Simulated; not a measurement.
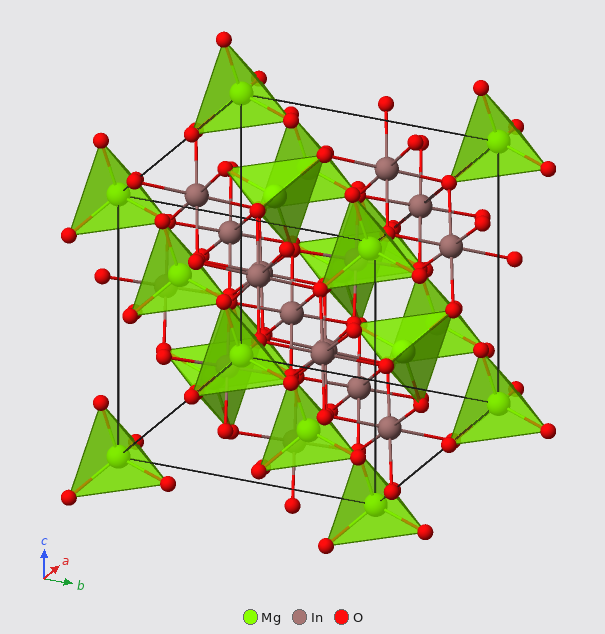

View from a general direction, drawn as a polyhedral model. The conventional unit cell is outlined; an atom on or near a face, edge or corner is repeated at each equivalent position. A few atoms beyond the faces are included.

MgIn$_{2}$O$_{4}$, space group Fd-3m (No. 227), a = 8.99 Å, b = 8.99 Å, c = 8.99 Å, α = 90.00°, β = 90.00°, γ = 90.00°.

Setup: DFT PBE+D3(BJ), scalar-relativistic, plane waves, PAW; a 420 eV plane-wave basis, k-points about 0.20 Å⁻¹ apart, Gaussian smearing of 0.02 eV, no spin polarisation.

Metal or not?

Answer. A semiconductor at this level, with a gap of 1.95 eV on the k-mesh (the true edges may lie between mesh points, so the gap can be somewhat smaller).

Origin of the cell: a structure listed in the Materials Project. The structure drawn was relaxed with DFT PBE+D3(BJ), scalar-relativistic, plane waves, PAW.

The PBE+D3(BJ) cell relaxation behind this (14 atoms in its input) took 44 s of wall time on 4 threads of AMD EPYC (Zen 3), with a peak memory of 0.77 GiB. The host was shared, and the program was a development build.
